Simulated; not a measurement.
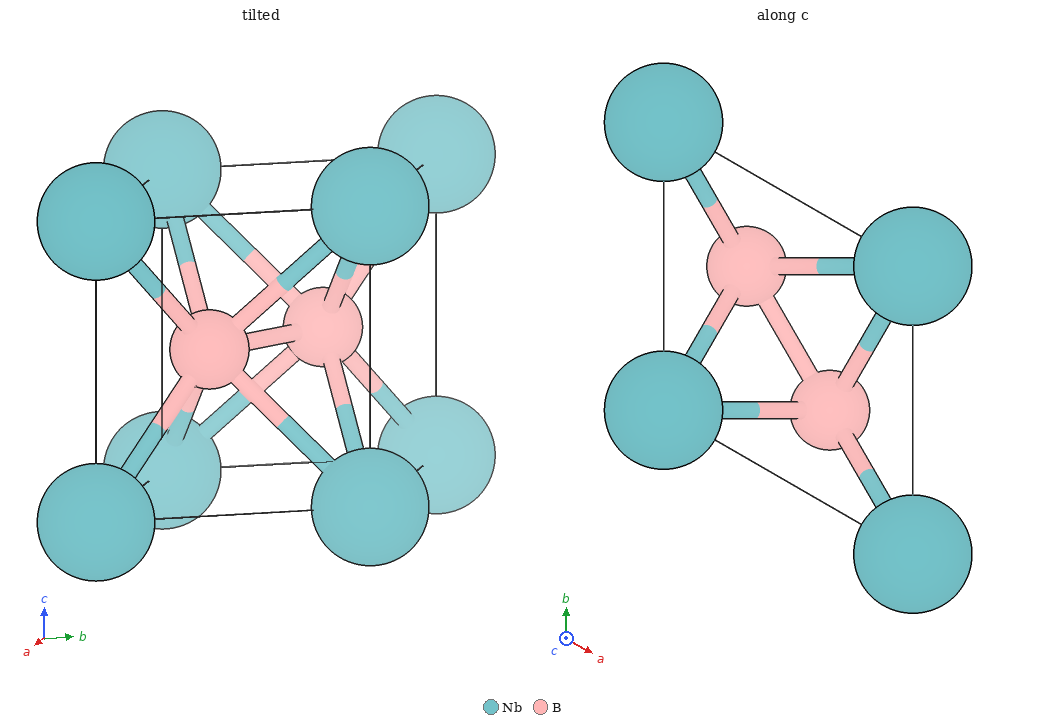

Drawn in the ball-and-stick manner and seen slightly off an axis and along the c axis. One conventional unit cell is framed, with atoms on its boundary repeated. Cell: a = 3.11 Å, b = 3.11 Å, c = 3.33 Å, α = 90.00°, β = 90.00°, γ = 120.00°.

Its origin is a structure as deposited in the Crystallography Open Database. Earlier steps of the study may have refined or changed the cell and positions. The program was used for an electronic-structure calculation on it.

> Caption:

The material is NbB2. The structure has P6/mmm (No. 191) symmetry and a primitive hexagonal lattice. Its structure type: AlB₂ type. Content of the cell: 1 Nb, 2 B (Z = 1). The neighbours of Nb are twelve B at about 2.4 Å. B is surrounded by six Nb and three B (about 2.4 Å to Nb, 1.8 Å to B). Not all metal-metal contacts are counted. The bonds build a three-dimensional framework.

Computed with DFT PBE, scalar-relativistic, plane waves, PAW. Settings: plane waves to 420 eV, k-point mesh 18×18×14, Gaussian smearing of 0.1 eV, no spin polarisation.

> Is the electronic structure metallic or gapped?

A metal: bands cross the Fermi level.

> What are the atomic charges by Bader's partition?

Nb +1.34 e; B -0.67 e.

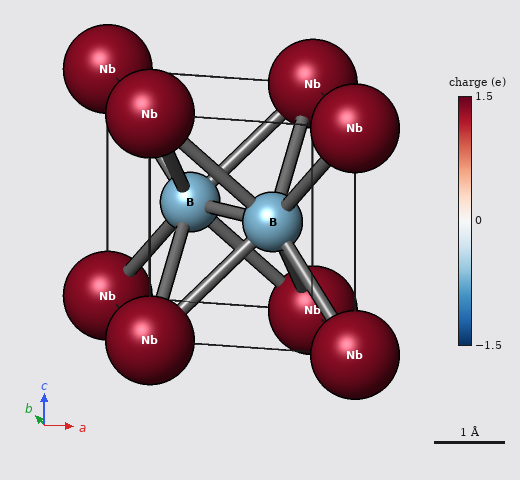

The atoms coloured by those charges. The run's cell of 3 atoms is drawn.

> Does the calculation find this structure at rest?

Yes. All forces vanish to within 0.01 eV/Å. The pressure is 0.0 GPa, close to zero.

The PBE single point behind this (3 atoms in its input) needed 21 s on one thread of Intel Xeon 6975P-C (Granite Rapids), with a peak memory of 0.44 GiB. The command was `dft run input.yaml --threads 1 --pin off --max-ram 2560MiB --backend cpu --events-out ev --progress --plain --runs-dir out`. The host was shared, so the time is rough. The program was a development build.
